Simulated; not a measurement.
## AlCu3: one change and its effect

System: AlCu3 (4 atoms in the cell).
Method of run 1: DFT r2SCAN, scalar-relativistic, plane waves, PAW, no spin polarisation.

The structure derives from a Materials Project entry. Text and figures count atoms from 1; the logs count them from 0 in places.

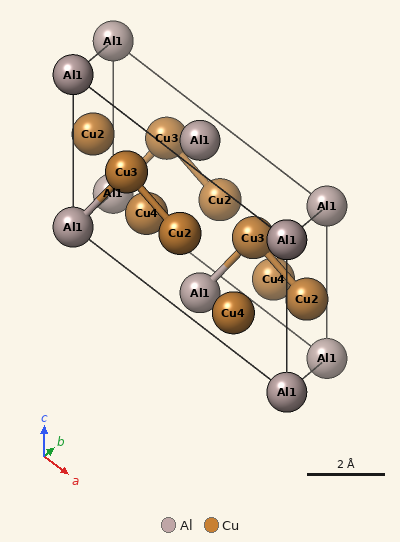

The structure as given in the input (ball-and-stick view of the cell 2 times as large as that of the calculation, set on its symmetry axes, seen slightly off an axis; bonded neighbours outside the cell are drawn too; atoms are numbered from 1 in the order of the input).

## Input file, run 1
```yaml
crystal:
  lattice:
    - [0.0, 2.8906715247, 2.8906715247]
    - [2.8906715247, 0.0, 2.8906715247]
    - [2.8906715247, 2.8906715247, 0.0]
  atoms:
    - { symbol: Al, position: [0.0, 0.0, 0.0] }
    - { symbol: Cu, position: [0.5, 0.5, 0.5] }
    - { symbol: Cu, position: [0.25, 0.25, 0.3674160579] }
    - { symbol: Cu, position: [0.75, 0.75, 0.75] }
basis:
  ecutwfc: 500
kpoints:
  mp_grid: { grid: [14, 14, 14] }
hamiltonian:
  xc: r2scan
scf:
  occupations: { method: gaussian, width: 0.15 }
output:
  forces: true
  stress: true
  eigenvalues: true
```

Hardware: 1 thread of an x86-64 CPU, shared host.

## Output, shortened to warnings, some set-up lines, iterations and results (run 1)
```
Basis set: ecut = 500 eV, 1243 PW (Γ), exchange–correlation on 120×120×120 points (64 copies of the dense FFT grid, shifted against one another)
Symmetry: 2 space group operations
k-points: 744 of 2744 (time reversal used)
Initial density: superposition of atomic densities (neutral atoms: chi_scale 0, normalization atom), corrected by the library's trained network
[...]
SCF iter   1: F=—  HF=-20434.049140 eV  |F-HF|=—  |Δ(HF+E_count)|=         —  Δρ=3.71e-2  dr2=4.03e-1  dr2_τ=1.10e-2  ethr=1.77e-3  ⟨swp⟩=5.1  Hψ=92821  notcnv=0  defer=21
SCF iter   2: F=—  HF=-20434.026275 eV  |F-HF|=—  |Δ(HF+E_count)|=   2.29e-2  Δρ=1.33e-2  dr2=3.46e-2  dr2_τ=3.45e-3  ethr=6.72e-4  ⟨swp⟩=2.0  Hψ=48506  notcnv=0  defer=965
SCF iter   3: F=—  HF=-20433.996952 eV  |F-HF|=—  |Δ(HF+E_count)|=   2.93e-2  Δρ=8.04e-3  dr2=2.65e-2  dr2_τ=1.14e-4  ethr=5.76e-5  ⟨swp⟩=2.0  Hψ=51084  notcnv=0  defer=965
SCF iter   4: F=—  HF=-20433.990704 eV  |F-HF|=—  |Δ(HF+E_count)|=   6.25e-3  Δρ=2.94e-3  dr2=3.29e-3  dr2_τ=3.33e-5  ethr=4.42e-5  ⟨swp⟩=1.5  Hψ=34564  notcnv=0  defer=963
SCF iter   5: F=—  HF=-20433.990123 eV  |F-HF|=—  |Δ(HF+E_count)|=   5.82e-4  Δρ=1.49e-3  dr2=6.59e-4  dr2_τ=9.34e-6  ethr=5.49e-6  ⟨swp⟩=2.0  Hψ=38109  notcnv=0  defer=963
SCF iter   6: F=—  HF=-20433.990484 eV  |F-HF|=—  |Δ(HF+E_count)|=   3.62e-4  Δρ=7.43e-4  dr2=2.50e-4  dr2_τ=2.37e-6  ethr=1.10e-6  ⟨swp⟩=2.0  Hψ=35453  notcnv=0  defer=963
SCF iter   7: F=—  HF=-20433.990580 eV  |F-HF|=—  |Δ(HF+E_count)|=   9.55e-5  Δρ=6.53e-4  dr2=1.56e-4  dr2_τ=7.91e-7  ethr=4.17e-7  ⟨swp⟩=2.0  Hψ=41466  notcnv=0  defer=963
SCF iter   8: F=—  HF=-20433.990545 eV  |F-HF|=—  |Δ(HF+E_count)|=   3.51e-5  Δρ=1.36e-4  dr2=1.08e-5  dr2_τ=1.17e-7  ethr=2.60e-7  ⟨swp⟩=2.0  Hψ=36162  notcnv=0  defer=963
SCF iter   9: F=—  HF=-20433.990556 eV  |F-HF|=—  |Δ(HF+E_count)|=   1.09e-5  Δρ=4.89e-5  dr2=9.51e-7  dr2_τ=1.01e-8  ethr=1.80e-8  ⟨swp⟩=2.0  Hψ=39164  notcnv=0  defer=963
SCF iter  10: F=-20433.990556 eV  HF=-20433.990556 eV  |F-HF|=7.27e-9  |Δ(HF+E_count)|=   5.54e-8  Δρ=9.61e-6  dr2=3.91e-8  dr2_τ=7.57e-10  ethr=1.67e-10  ⟨swp⟩=7.0  …
SCF 1 converged in 10 iterations: F = -20433.990556 eV  dr2 = 3.91e-8
SCF converged after 10 iterations
Free energy (F): -20433.990556 eV
Harris-Foulkes:  -20433.990556 eV  (|F-HF|=7.27e-9)
Internal energy: -20433.978653 eV  (E = F + TS)
E sigma→0 (E₀):  -20433.984604 eV
Entropy (-TS):   -0.011903 eV (-2.976 meV/atom)
Fermi energy:    15.226115 eV
--- Per-component energies (eV) ---
  E_band       = -1241.781791
  E_kinetic    = 926.683407
  E_local      = -14150.618618  (includes V_loc(G=0)·N_el)
  E_nonlocal   = 1193.438356
  E_hartree    = 6320.943111
  E_xc         = -290.882886
  E_vxc        = -410.136114  (∫ρ·V_xc dr)
  E_paw        = -5505.060889  (= ΣΔE_a)
  E_vpaw       = -1472.079405  (= ΣTr[D̂ρ^β])
  E_aug_tail   = 0.000433  (compensation charges beyond the density's cutoff)
  E_vtau       = 29.028031  (kinetic-family band-sum trace: ∫τ·v_τ [+ j·A + Jᵃ·Aᵃ] dr)
  E_ewald      = -8927.518134
  E_core_change = -0.963432  (= ΣΔE_core)
  E_smearing   = -0.011903  (= −TS)
  E_closure    = -0.000000  (closes the sum)
  Σ components = -20433.990556   (vs F -20433.990556, Δ=0.00e0)
--- Forces (eV/Å), atoms counted from 1 ---
  atom   1  Al     1.47619177     1.47619177    -1.46432838
  atom   2  Cu     1.38941312     1.38941312     1.57829730
  atom   3  Cu    -2.97342020    -2.97342020    -0.13270118
  atom   4  Cu     0.10782918     0.10782918     0.01869360
  max |Σ_I F_I| component: 3.87e-5 eV/Å
--- Stress (GPa, compression-positive) ---
        8.290371       6.983428       0.265117
        6.983428       8.290371       0.265117
        0.265117       0.265117      12.743327
  P = ⅓ Tr σ = 9.7747 GPa (97.747 kbar)
```

Run 2 used a changed input.

## The two runs side by side

| quantity | run 1 | run 2 |
| --- | --- | --- |
| outcome | converged | converged |
| free energy per atom (eV) | −5108.4976 | −5108.3456 |
| energy per atom, smearing taken to zero (eV) | −5108.4962 | −5108.3440 |
| gap on the mesh (eV) | 0.00 | 0.00 |
| pressure (GPa) | 9.77 | 15.80 |
| largest force (eV/Å) | 4.207 | 6.002 |
| SCF iterations | 10 | 10 |
| irreducible k-points | 744 | 744 |
| plane waves at Γ | 1243 | 1243 |
| wall time (shared host) | 2.9 min | 3.8 min |

Which change of the input explains these differences?

The change (lines with − go, lines with + come):
```diff
-    - { symbol: Cu, position: [0.25, 0.25, 0.3674160579] }
+    - { symbol: Cu, position: [0.25, 0.25, 0.1032299277] }
```

With the same functional and potentials, run 2 lies 152.0 meV per atom higher. The pressure goes from 9.77 to 15.80 GPa. The largest force goes from 4.207 to 6.002 eV/Å. The number of SCF iterations is the same.

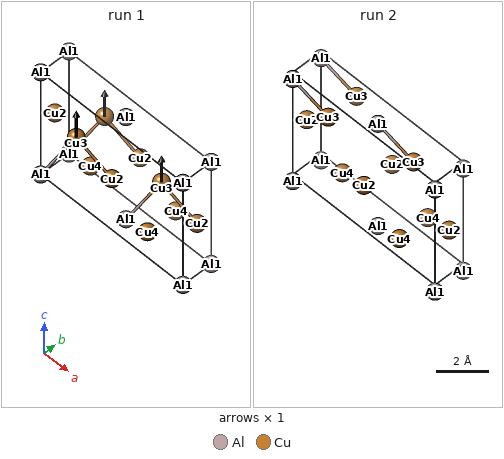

The two input geometries at one scale (ball-and-stick view of the cell 2 times as large as that of the calculation, set on its symmetry axes, seen slightly off an axis). The black arrows on the first give the shifts of the atoms relative to the cell, at true length. The largest move is that of Cu3, 1.08 Å. Al stays in place. The lattice vectors keep their values. Among the contacts that change: Cu2–Cu3 2.130 → 3.013 Å, Al1–Cu3 2.130 → 3.013 Å.

## Output, shortened to warnings, some set-up lines, iterations and results (run 2)
```
Basis set: ecut = 500 eV, 1243 PW (Γ), exchange–correlation on 120×120×120 points (64 copies of the dense FFT grid, shifted against one another)
Symmetry: 2 space group operations
k-points: 744 of 2744 (time reversal used)
Initial density: superposition of atomic densities (neutral atoms: chi_scale 0, normalization atom), corrected by the library's trained network
[...]
SCF iter   1: F=—  HF=-20433.437915 eV  |F-HF|=—  |Δ(HF+E_count)|=         —  Δρ=3.69e-2  dr2=4.00e-1  dr2_τ=1.39e-2  ethr=1.77e-3  ⟨swp⟩=5.1  Hψ=93673  notcnv=0  defer=12
SCF iter   2: F=—  HF=-20433.417068 eV  |F-HF|=—  |Δ(HF+E_count)|=   2.08e-2  Δρ=1.30e-2  dr2=3.25e-2  dr2_τ=3.43e-3  ethr=6.66e-4  ⟨swp⟩=2.0  Hψ=48548  notcnv=0  defer=978
SCF iter   3: F=—  HF=-20433.388778 eV  |F-HF|=—  |Δ(HF+E_count)|=   2.83e-2  Δρ=8.10e-3  dr2=2.70e-2  dr2_τ=1.17e-4  ethr=5.41e-5  ⟨swp⟩=2.0  Hψ=51087  notcnv=0  defer=978
SCF iter   4: F=—  HF=-20433.382607 eV  |F-HF|=—  |Δ(HF+E_count)|=   6.17e-3  Δρ=3.13e-3  dr2=3.72e-3  dr2_τ=3.67e-5  ethr=4.50e-5  ⟨swp⟩=1.6  Hψ=35014  notcnv=0  defer=976
SCF iter   5: F=—  HF=-20433.381872 eV  |F-HF|=—  |Δ(HF+E_count)|=   7.35e-4  Δρ=1.43e-3  dr2=6.27e-4  dr2_τ=9.80e-6  ethr=6.20e-6  ⟨swp⟩=2.0  Hψ=38328  notcnv=0  defer=976
SCF iter   6: F=—  HF=-20433.382329 eV  |F-HF|=—  |Δ(HF+E_count)|=   4.58e-4  Δρ=6.32e-4  dr2=2.21e-4  dr2_τ=1.92e-6  ethr=1.05e-6  ⟨swp⟩=2.0  Hψ=37956  notcnv=0  defer=976
SCF iter   7: F=—  HF=-20433.382393 eV  |F-HF|=—  |Δ(HF+E_count)|=   6.40e-5  Δρ=6.84e-4  dr2=1.63e-4  dr2_τ=8.10e-7  ethr=3.69e-7  ⟨swp⟩=2.0  Hψ=39198  notcnv=0  defer=976
SCF iter   8: F=—  HF=-20433.382358 eV  |F-HF|=—  |Δ(HF+E_count)|=   3.57e-5  Δρ=1.39e-4  dr2=1.13e-5  dr2_τ=1.33e-7  ethr=2.72e-7  ⟨swp⟩=2.0  Hψ=35200  notcnv=0  defer=976
SCF iter   9: F=—  HF=-20433.382363 eV  |F-HF|=—  |Δ(HF+E_count)|=   5.56e-6  Δρ=4.22e-5  dr2=7.98e-7  dr2_τ=1.01e-8  ethr=1.88e-8  ⟨swp⟩=2.0  Hψ=39324  notcnv=0  defer=976
SCF iter  10: F=-20433.382363 eV  HF=-20433.382363 eV  |F-HF|=5.77e-9  |Δ(HF+E_count)|=   8.51e-8  Δρ=1.12e-5  dr2=5.34e-8  dr2_τ=7.55e-10  ethr=1.67e-10  ⟨swp⟩=7.1  …
SCF 1 converged in 10 iterations: F = -20433.382363 eV  dr2 = 5.34e-8
SCF converged after 10 iterations
Free energy (F): -20433.382363 eV
Harris-Foulkes:  -20433.382363 eV  (|F-HF|=5.77e-9)
Internal energy: -20433.370028 eV  (E = F + TS)
E sigma→0 (E₀):  -20433.376196 eV
Entropy (-TS):   -0.012335 eV (-3.084 meV/atom)
Fermi energy:    15.230919 eV
--- Per-component energies (eV) ---
  E_band       = -1244.900776
  E_kinetic    = 928.061539
  E_local      = -14273.425531  (includes V_loc(G=0)·N_el)
  E_nonlocal   = 1194.604399
  E_hartree    = 6380.192967
  E_xc         = -291.325155
  E_vxc        = -410.847162  (∫ρ·V_xc dr)
  E_paw        = -5505.544797  (= ΣΔE_a)
  E_vpaw       = -1472.835011  (= ΣTr[D̂ρ^β])
  E_aug_tail   = 0.000433  (compensation charges beyond the density's cutoff)
  E_vtau       = 29.132575  (kinetic-family band-sum trace: ∫τ·v_τ [+ j·A + Jᵃ·Aᵃ] dr)
  E_ewald      = -8864.970452
  E_core_change = -0.963432  (= ΣΔE_core)
  E_smearing   = -0.012335  (= −TS)
  E_closure    = -0.000000  (closes the sum)
  Σ components = -20433.382363   (vs F -20433.382363, Δ=0.00e0)
--- Forces (eV/Å), atoms counted from 1 ---
  atom   1  Al    -2.03997082    -2.03997082    -2.42676465
  atom   2  Cu    -2.00802623    -2.00802623     2.66647048
  atom   3  Cu     4.23975967     4.23975967    -0.26933683
  atom   4  Cu    -0.19177593    -0.19177593     0.02958879
  max |Σ_I F_I| component: 4.22e-5 eV/Å
--- Stress (GPa, compression-positive) ---
       12.723440      10.148790      -0.592501
       10.148790      12.723440      -0.592501
       -0.592502      -0.592502      21.938476
  P = ⅓ Tr σ = 15.7951 GPa (157.951 kbar)
```

For run 1: The cell is under a pressure of 9.8 GPa at this level, so it is not at its volume of zero pressure. For run 2: The cell is under a pressure of 15.8 GPa at this level, so it is not at its volume of zero pressure.
